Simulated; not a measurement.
**TaS2: a line through an energy map**

Aim: follow the energy of TaS₂ (P6_3/mmc, No. 194; 6 atoms in the cell) along one coordinate, volume per atom, with the other held at c/a of the conventional cell = 3.153.

Computed with an electronic-structure code (DFT PBE+D3(BJ), scalar-relativistic, plane waves, PAW, unless a step's input says otherwise).

13 further runs of the same task are left out: 13 set aside as unsound or not needed.

## 1. The structure to begin with

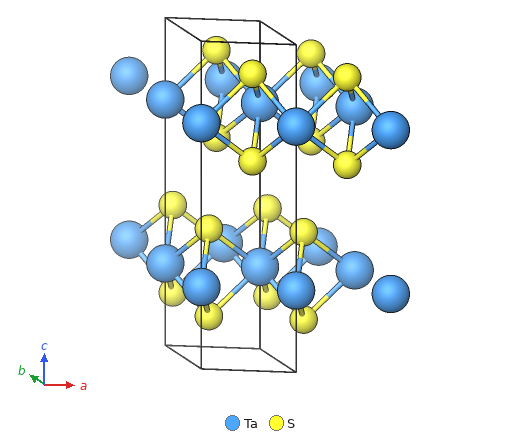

The starting structure, seen slightly off an axis (tantalum blue, sulfur yellow). 2×2×1 cells are drawn. Atoms on the faces are drawn again on the opposite ones.

Coordinates:

```cif
data_structure
_symmetry_space_group_name_H-M 'P 1'
_symmetry_Int_Tables_number 1
_cell_length_a 3.3004
_cell_length_b 3.3004
_cell_length_c 11.7398
_cell_angle_alpha 90.000
_cell_angle_beta 90.000
_cell_angle_gamma 120.000
_cell_volume 110.74
loop_
_atom_site_label
_atom_site_type_symbol
_atom_site_fract_x
_atom_site_fract_y
_atom_site_fract_z
_atom_site_occupancy
Ta1 Ta 0.00000 0.00000 0.25000 1
Ta2 Ta 0.00000 0.00000 0.75000 1
S1 S 0.33333 0.66667 0.11659 1
S2 S 0.66667 0.33333 0.61659 1
S3 S 0.33333 0.66667 0.38341 1
S4 S 0.66667 0.33333 0.88341 1
```

This cell was relaxed beforehand with the same method: volume 18.46 Å³/atom, gap on the mesh none (metal).

## 2. Plan of the line

The energy is mapped over volume and the cell's shape.

- volume per atom: 7 values from 16.24 to 20.67 Å³
- c/a of the conventional cell: 7 values from 3.153 to 4.013

Nothing else is relaxed (fractional coordinates fixed). Energies count from the relaxed crystal. Points are written as (first, second).

## 3. Grid point (16.24 Å³, 3.153)

Input file input.yaml:

```yaml
crystal:
  lattice:
    - [3.2923610874, 0.0, 0.0]
    - [-1.6461805437, 2.8512683402, 0.0]
    - [0.0, 0.0, 10.3811437448]
  atoms:
    - { symbol: Ta, position: [0.0, 0.0, 0.25] }
    - { symbol: Ta, position: [0.0, 0.0, 0.75] }
    - { symbol: S, position: [0.3333333333, 0.6666666667, 0.1165932393] }
    - { symbol: S, position: [0.6666666667, 0.3333333333, 0.6165932393] }
    - { symbol: S, position: [0.3333333333, 0.6666666667, 0.3834067607] }
    - { symbol: S, position: [0.6666666667, 0.3333333333, 0.8834067607] }
basis:
  ecutwfc: 420
kpoints:
  mp_grid: { grid: [15, 15, 4] }
hamiltonian:
  xc: pbe
  dispersion: d3bj
scf:
  occupations: { method: gaussian, width: 0.15 }
output:
  forces: true
  stress: true
  eigenvalues: true
  write_density: true
  write_potential: true
  elf: true
  volumetric_format: npy
```

On the command line:

```bash
$ dft run input.yaml --threads 4 --pin off --max-ram 8192MiB --backend cpu --events-out ev --progress --plain --runs-dir out
```

What it wrote (excerpt; [...] marks lines left out):

```text
Warning: RAYON_NUM_THREADS=4 ignored (pool sized by the plan → 4); use --threads N
[...]
Pseudopotentials: kind: paw
Pseudopotential: Ta, paw, valence charge 13, recommended cutoff 420 eV (normal), Ta.paw
Pseudopotential: S, paw, valence charge 6, recommended cutoff 420 eV (normal), S.paw
Functional definition: PBE
[...]
Crystal: 6 atoms, lattice volume = 97.452 Å³
Basis set: ecut = 420 eV, 1943 PW (Γ), exchange–correlation on 48×48×144 points (8 copies of the dense FFT grid, shifted against one another)
Bands: 31, of which v1, the nominal top of the filled ones, is band 25 counted from 1 (24 counted from 0)
Symmetry: 24 space group operations
Space group: P63/mmc (ITA 194), of the structure as read, at distance tolerance 4.6e-5 Å
k-points: 81 of 900
[...]
SCF iter   1: F=—  HF=-23480.170361 eV  |F-HF|=—  |Δ(HF+E_count)|=         —  Δρ=9.31e-3  dr2=1.45e-1  ethr=1.77e-3  ⟨swp⟩=5.6  Hψ=11512  notcnv=0
[...]
SCF iter   7: F=-23480.145604 eV  HF=-23480.145604 eV  |F-HF|=4.14e-9  |Δ(HF+E_count)|=   2.71e-8  Δρ=2.38e-6  dr2=8.77e-9  ethr=2.00e-10  ⟨swp⟩=13.5  Hψ=18266  notcnv=0
[...]
SCF converged after 7 iterations
Free energy (F): -23480.145604 eV
[...]
E sigma→0 (E₀):  -23480.117127 eV
Entropy (-TS):   -0.056955 eV (-9.492 meV/atom)
Fermi energy:    12.630902 eV
[...]
--- Forces (eV/Å), atoms counted from 1 ---
  atom   1  Ta     0.00000000    -0.00000000     0.00000000
  atom   2  Ta     0.00000000     0.00000000     0.00000000
  atom   3  S     -0.00000000    -0.00000000    -3.27999830
  atom   4  S      0.00000000     0.00000000    -3.27999830
  atom   5  S     -0.00000000    -0.00000000     3.27999830
  atom   6  S      0.00000000     0.00000000     3.27999830
[...]
--- Stress (GPa, compression-positive) ---
       16.864297       0.000000       0.000000
        0.000000      16.864297       0.000000
        0.000000       0.000000      35.185166
  P = ⅓ Tr σ = 22.9713 GPa (229.713 kbar)
--- Band table (eV; the first three rows and the last of 81) ---
[...]
```

Run time: 13 s. Hardware: 4 threads of Intel Xeon at 2.50GHz (Skylake/Cascade Lake), shared host; peak memory 0.55 GiB.

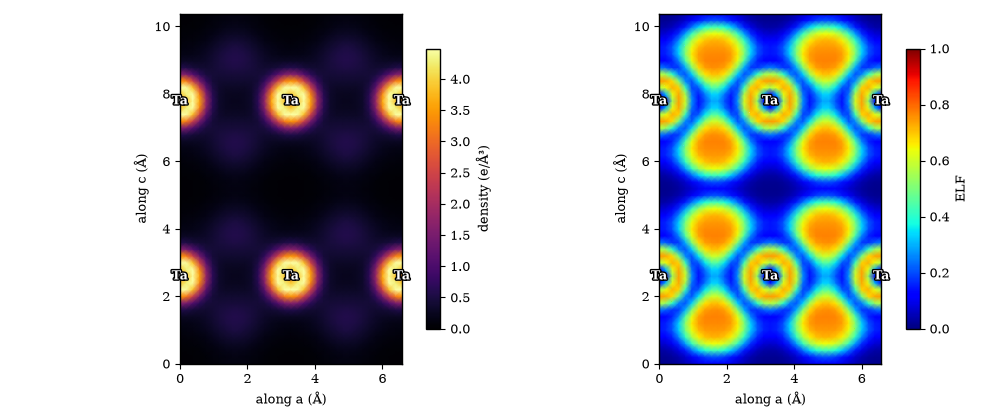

Density (left) and ELF (right) in a lattice plane of the grid's cell (edges 3.29 and 10.38 Å, at 0.000 of the third edge), which holds Ta. Only atoms in the plane are labelled. Both are smooth fields of the valence electrons: close to the nuclei they are not physical.

The highest ELF values outside the cores: 0.92 in the shell around S, 0.8 Å from S; 0.87 on the S–Ta line, 0.8 Å from S.

That is 231 meV/atom from the zero.

## 4. Grid point (16.98 Å³, 3.153)

input.yaml, as its differences from that of step 3:

```diff
@@ -2,5 +2,5 @@
   lattice:
-    - [3.2923610874, 0.0, 0.0]
-    - [-1.6461805437, 2.8512683402, 0.0]
-    - [0.0, 0.0, 10.3811437448]
+    - [3.3415557563, 0.0, 0.0]
+    - [-1.6707778781, 2.8938721731, 0.0]
+    - [0.0, 0.0, 10.5362594552]
   atoms:
@@ -25,5 +25 @@
   eigenvalues: true
-  write_density: true
-  write_potential: true
-  elf: true
-  volumetric_format: npy
```

On the command line:

```bash
$ dft run input.yaml --threads 4 --pin off --max-ram 8192MiB --backend cpu --events-out ev --progress --plain --runs-dir out
```

What it wrote (excerpt; [...] marks lines left out):

```text
Warning: RAYON_NUM_THREADS=4 ignored (pool sized by the plan → 4); use --threads N
[...]
[... 4 set-up lines as earlier in the session ...]
[...]
Crystal: 6 atoms, lattice volume = 101.886 Å³
Basis set: ecut = 420 eV, 2003 PW (Γ), exchange–correlation on 48×48×144 points (8 copies of the dense FFT grid, shifted against one another)
Bands: 31, of which v1, the nominal top of the filled ones, is band 25 counted from 1 (24 counted from 0)
[... 1 set-up line as earlier in the session ...]
Space group: P63/mmc (ITA 194), of the structure as read, at distance tolerance 4.7e-5 Å
k-points: 81 of 900
[...]
SCF iter   1: F=—  HF=-23480.665794 eV  |F-HF|=—  |Δ(HF+E_count)|=         —  Δρ=7.97e-3  dr2=1.12e-1  ethr=1.77e-3  ⟨swp⟩=5.6  Hψ=11454  notcnv=0
[...]
SCF iter   7: F=-23480.650029 eV  HF=-23480.650029 eV  |F-HF|=7.12e-9  |Δ(HF+E_count)|=   4.76e-8  Δρ=2.43e-6  dr2=9.69e-9  ethr=2.00e-10  ⟨swp⟩=9.2  Hψ=10963  notcnv=0
[...]
SCF converged after 7 iterations
Free energy (F): -23480.650029 eV
[...]
E sigma→0 (E₀):  -23480.619973 eV
Entropy (-TS):   -0.060112 eV (-10.019 meV/atom)
Fermi energy:    11.884647 eV
[...]
--- Forces (eV/Å), atoms counted from 1 ---
  atom   1  Ta     0.00000000     0.00000000     0.00000000
  atom   2  Ta    -0.00000000    -0.00000000     0.00000000
  atom   3  S      0.00000000     0.00000000    -2.45781946
  atom   4  S     -0.00000000    -0.00000000    -2.45781946
  atom   5  S     -0.00000000     0.00000000     2.45781946
  atom   6  S     -0.00000000    -0.00000000     2.45781946
[...]
--- Stress (GPa, compression-positive) ---
        7.729250       0.000000       0.000000
        0.000000       7.729250       0.000000
        0.000000       0.000000      25.943696
  P = ⅓ Tr σ = 13.8007 GPa (138.007 kbar)
--- Band table (eV; the first three rows and the last of 81) ---
[...]
```

It took 11 s on 4 threads of Intel Xeon at 2.50GHz (Skylake/Cascade Lake), shared host; peak memory 0.55 GiB.

Energy on the map's scale: 147 meV/atom.

## 5. The run at (17.72 Å³, 3.153)

input.yaml, as its differences from that of step 4:

```diff
@@ -2,5 +2,5 @@
   lattice:
-    - [3.3415557563, 0.0, 0.0]
-    - [-1.6707778781, 2.8938721731, 0.0]
-    - [0.0, 0.0, 10.5362594552]
+    - [3.3892793124, 0.0, 0.0]
+    - [-1.6946396562, 2.9352019851, 0.0]
+    - [0.0, 0.0, 10.6867366]
   atoms:
```

On the command line:

```bash
$ dft run input.yaml --threads 4 --pin off --max-ram 8192MiB --backend cpu --events-out ev --progress --plain --runs-dir out
```

What it wrote (excerpt; [...] marks lines left out):

```text
Warning: RAYON_NUM_THREADS=4 ignored (pool sized by the plan → 4); use --threads N
[...]
[... 4 set-up lines as earlier in the session ...]
[...]
Crystal: 6 atoms, lattice volume = 106.314 Å³
Basis set: ecut = 420 eV, 2123 PW (Γ), exchange–correlation on 48×48×144 points (8 copies of the dense FFT grid, shifted against one another)
Bands: 31, of which v1, the nominal top of the filled ones, is band 25 counted from 1 (24 counted from 0)
[... 2 set-up lines as earlier in the session ...]
k-points: 81 of 900
[...]
SCF iter   1: F=—  HF=-23480.933379 eV  |F-HF|=—  |Δ(HF+E_count)|=         —  Δρ=6.66e-3  dr2=8.22e-2  ethr=1.77e-3  ⟨swp⟩=5.4  Hψ=11300  notcnv=0
[...]
SCF iter   7: F=-23480.925011 eV  HF=-23480.925011 eV  |F-HF|=9.67e-9  |Δ(HF+E_count)|=   8.13e-8  Δρ=2.39e-6  dr2=9.25e-9  ethr=2.00e-10  ⟨swp⟩=9.2  Hψ=10907  notcnv=0
[...]
SCF converged after 7 iterations
Free energy (F): -23480.925011 eV
[...]
E sigma→0 (E₀):  -23480.893754 eV
Entropy (-TS):   -0.062515 eV (-10.419 meV/atom)
Fermi energy:    11.202493 eV
[...]
--- Forces (eV/Å), atoms counted from 1 ---
  atom   1  Ta     0.00000000     0.00000000     0.00000000
  atom   2  Ta     0.00000000    -0.00000000     0.00000000
  atom   3  S      0.00000000     0.00000000    -1.74334446
  atom   4  S      0.00000000    -0.00000000    -1.74334446
  atom   5  S      0.00000000     0.00000000     1.74334446
  atom   6  S      0.00000000    -0.00000000     1.74334446
[...]
--- Stress (GPa, compression-positive) ---
        0.395296       0.000000       0.000000
       -0.000000       0.395296       0.000000
        0.000000       0.000000      18.269226
  P = ⅓ Tr σ = 6.3533 GPa (63.533 kbar)
--- Band table (eV; the first three rows and the last of 81) ---
[...]
```

Run time: 13 s. Hardware: 4 threads of Intel Xeon at 2.50GHz (Skylake/Cascade Lake), shared host; peak memory 0.56 GiB.

On the map this point reads 101 meV/atom.

## 6. Point (18.46 Å³, 3.153)

input.yaml, as its differences from that of step 5:

```diff
@@ -2,5 +2,5 @@
   lattice:
-    - [3.3892793124, 0.0, 0.0]
-    - [-1.6946396562, 2.9352019851, 0.0]
-    - [0.0, 0.0, 10.6867366]
+    - [3.4357004709, 0.0, 0.0]
+    - [-1.7178502354, 2.9754038876, 0.0]
+    - [0.0, 0.0, 10.8331071548]
   atoms:
```

On the command line:

```bash
$ dft run input.yaml --threads 4 --pin off --max-ram 8192MiB --backend cpu --events-out ev --progress --plain --runs-dir out
```

What it wrote (excerpt; [...] marks lines left out):

```text
Warning: RAYON_NUM_THREADS=4 ignored (pool sized by the plan → 4); use --threads N
[...]
[... 4 set-up lines as earlier in the session ...]
[...]
Crystal: 6 atoms, lattice volume = 110.742 Å³
Basis set: ecut = 420 eV, 2149 PW (Γ), exchange–correlation on 48×48×150 points (8 copies of the dense FFT grid, shifted against one another)
Bands: 31, of which v1, the nominal top of the filled ones, is band 25 counted from 1 (24 counted from 0)
[... 1 set-up line as earlier in the session ...]
Space group: P63/mmc (ITA 194), of the structure as read, at distance tolerance 4.8e-5 Å
k-points: 81 of 900
[...]
SCF iter   1: F=—  HF=-23481.016432 eV  |F-HF|=—  |Δ(HF+E_count)|=         —  Δρ=5.54e-3  dr2=5.77e-2  ethr=1.77e-3  ⟨swp⟩=5.4  Hψ=11126  notcnv=0
[...]
SCF iter   7: F=-23481.013891 eV  HF=-23481.013891 eV  |F-HF|=1.01e-8  |Δ(HF+E_count)|=   1.04e-7  Δρ=2.27e-6  dr2=8.47e-9  ethr=2.00e-10  ⟨swp⟩=9.1  Hψ=10724  notcnv=0
[...]
SCF converged after 7 iterations
Free energy (F): -23481.013891 eV
[...]
E sigma→0 (E₀):  -23480.981474 eV
Entropy (-TS):   -0.064833 eV (-10.806 meV/atom)
Fermi energy:    10.575243 eV
[...]
--- Forces (eV/Å), atoms counted from 1 ---
  atom   1  Ta    -0.00000000     0.00000000     0.00000000
  atom   2  Ta     0.00000000    -0.00000000     0.00000000
  atom   3  S     -0.00000000     0.00000000    -1.11975212
  atom   4  S      0.00000000    -0.00000000    -1.11975212
  atom   5  S     -0.00000000     0.00000000     1.11975212
  atom   6  S      0.00000000    -0.00000000     1.11975212
[...]
--- Stress (GPa, compression-positive) ---
       -5.505523       0.000000      -0.000000
        0.000000      -5.505523      -0.000000
       -0.000000      -0.000000      11.863535
  P = ⅓ Tr σ = 0.2842 GPa (2.842 kbar)
--- Band table (eV; the first three rows and the last of 81) ---
[...]
```

Run time: 13 s. Hardware: 4 threads of Intel Xeon at 2.50GHz (Skylake/Cascade Lake), shared host; peak memory 0.56 GiB.

Energy on the map's scale: 86 meV/atom.

(Part 1 of 2 ends here.)
